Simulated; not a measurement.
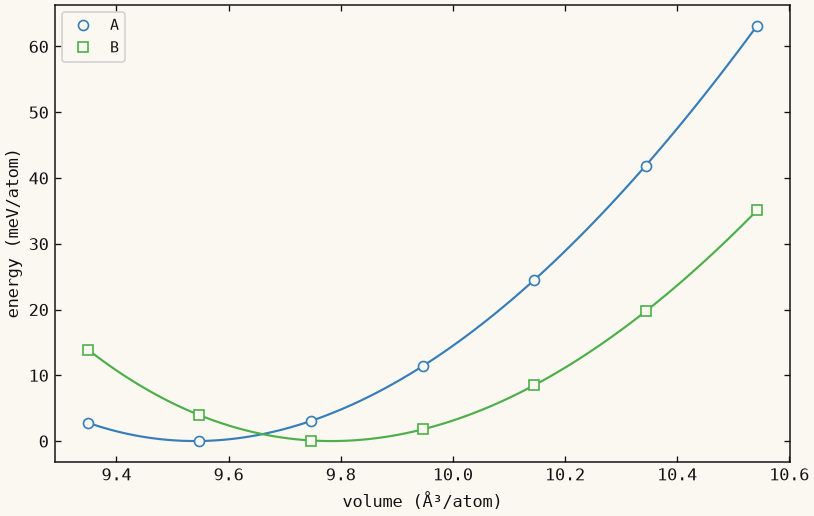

The figure compares two calculations of the energy against volume, each curve from its own zero. The first is for AlN, space group P6_3/mmc (No. 194).

The cell holds 4 atoms.

How it was computed, with an electronic-structure code: plane-wave DFT, no spin polarisation; energies at scaled volumes of the given cell, shape and fractions fixed, counted from the fit's minimum, third-order Birch-Murnaghan fit. Level: PBEsol.

- k mesh: 9×9×7
- occupations: Fermi–Dirac
- smearing width: 0.05 eV
- potentials: built-in PAW
- wave cutoff: 420 eV
- density cutoff: 1680 eV

In the second, the level changes from PBEsol to LDA.

Which of A and B is the second calculation, and what did the change do?

A. The equilibrium volume falls from 9.78 to 9.54 Å³/atom (−2.5 %) and the bulk modulus rises from 215 to 226 GPa (+5.1 %).

For both, limits of the calculation: the atomic fractions, and in a volume scan the shape, are frozen while scaling, which makes layered, chain and framework solids too stiff.

V0 and the bulk modulus come from third-order Birch–Murnaghan fits.

Wall times with 4 atoms in the input: LDA single point (7 runs), 0.9 to 1.2 s each; PBEsol single point (7 runs), 0.95 to 1.3 s each; LDA equation of state, 7.2 s; PBEsol equation of state, 7.5 s. They ran on one thread of Intel Xeon at 2.3 GHz. Each time covers all that its run computed. The hosts were shared with other jobs. The program was a development build.
